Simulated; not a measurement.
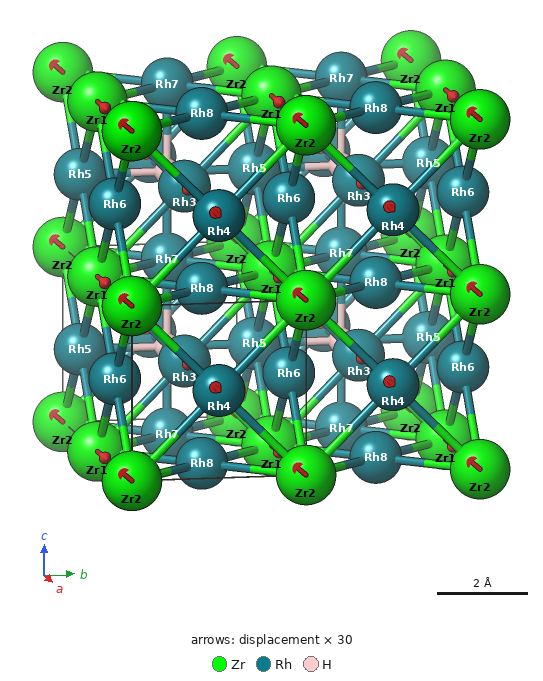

A relaxation of solid Zr2HRh6 (set up in P4/mmm) (coarse preliminary run). The starting structure is drawn; red arrows show the displacements (the part carried along by the change of the cell is left out), magnified 30 times.

The picture is a ball-and-stick view of the cell of the calculation, repeated 1 × 2 × 2 with one cell outlined, seen slightly off an axis.

Case: 1 H put on empty site 1 of 2 host cells, relaxed.

Level of theory: DFT PBE, scalar-relativistic, plane waves, PAW. Set-up: plane-wave cutoff 420 eV; k-point mesh 4 × 6 × 6; occupations gaussian; smearing width 0.1 eV; no spin polarisation; cell and atoms relaxed; force threshold 0.0325 eV/Å; at most 70 steps.

Describe the change and its energy.

The largest moves relative to the cell, 0.037 Å, are those of Zr atoms. Largest moves by element: Zr 0.037 Å, Rh 0.022 Å. H stays in place. Cell: a 7.910 → 7.932 Å (+0.3 %), b = c 3.955 → 3.981 Å (+0.7 %). Volume +1.6 %. Some distances before and after: Rh–Zr 2.797 → 2.836 Å, Rh–Rh 2.797 → 2.825 Å, H–Rh 1.978 → 2.005 Å, Rh–Zr 2.797 → 2.815 Å. The space group stays P4/mmm (No. 123). After 2 accepted moves (4 points after the start) the energy has fallen by 5.3 meV per atom. Largest force component: 0.48 eV/Å at the start, 0.0063 eV/Å at the end. The pressure goes from 3.64 to 0.06 GPa. The line search rejected the trial step at point 1 of the run, counted from 0. The SCF was repeated once at an unchanged geometry on a basis and grid sized afresh for the cell, which shifted the energy by 0.2 meV per atom at most.

Time and hardware: the PBE cell relaxation behind this (9 atoms in its input) needed 52 s on 2 threads of Arm Neoverse V1, with a peak memory of 0.61 GiB. Command: `dft run input.yaml --threads 2 --pin off --max-ram 5120MiB --backend cpu --events-out ev --progress --plain --runs-dir out`. The machine was shared with other jobs. The program was a development build.
